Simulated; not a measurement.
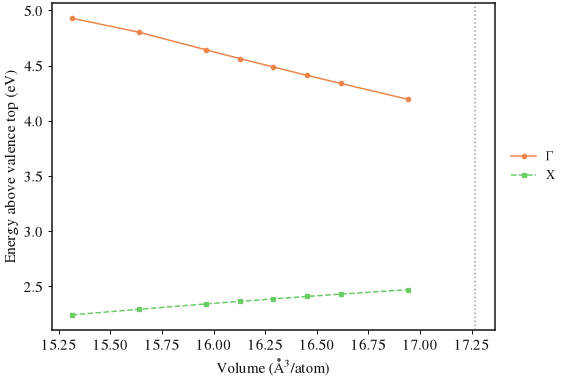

Lowest conduction level at Γ, counted from the valence-band top at Γ, and the lowest one over the whole k mesh, at X. One run is left out (dotted line).

System: zincblende BeSe, space group F-43m, 2 atoms in the primitive cell. The cell is scaled uniformly. Level of theory: LDA, all-electron LAPW, no spin polarisation, no spin-orbit coupling, 10×10×10 k mesh.

```
       volume  Γ (eV)  X (eV)  pressure (GPa)
15.31 Å³/atom    4.93    2.24             6.6
15.64 Å³/atom    4.80    2.29             4.4
15.96 Å³/atom    4.64    2.34             2.4
16.13 Å³/atom    4.56    2.36             1.5
16.29 Å³/atom    4.49    2.39             0.6
16.45 Å³/atom    4.41    2.41            −0.3
16.62 Å³/atom    4.34    2.43            −1.1
16.94 Å³/atom    4.19    2.47            −2.6
```

> What does the missing run, at 17.27 Å³/atom, give?

Fits through the other points against the logarithm of the volume give 4.04 eV at Γ (a parabola) and 2.52 eV at X (a straight line). The run itself gives 4.06 and 2.51 eV, within 0.02 eV of the estimates.

> What are the deformation potentials dE/d ln V?

Straight lines against ln V have slopes of −7.4 eV at Γ and +2.2 eV at X.

Spin-orbit coupling is left out, which matters for Se. LDA, GGA and most meta-GGA functionals understate gaps.

Cost: 9 timed runs behind this (inputs of 2 atoms) took 6.5 to 8.6 s of wall time each (median 7 s), on one thread of Intel Xeon Platinum 8488C (Sapphire Rapids). Launch command: `dft run input.yaml --threads 1 --pin off --max-ram 3072MiB --backend cpu --events-out ev --progress --plain --runs-dir out`. The hosts were shared with other jobs. The program was a development build.
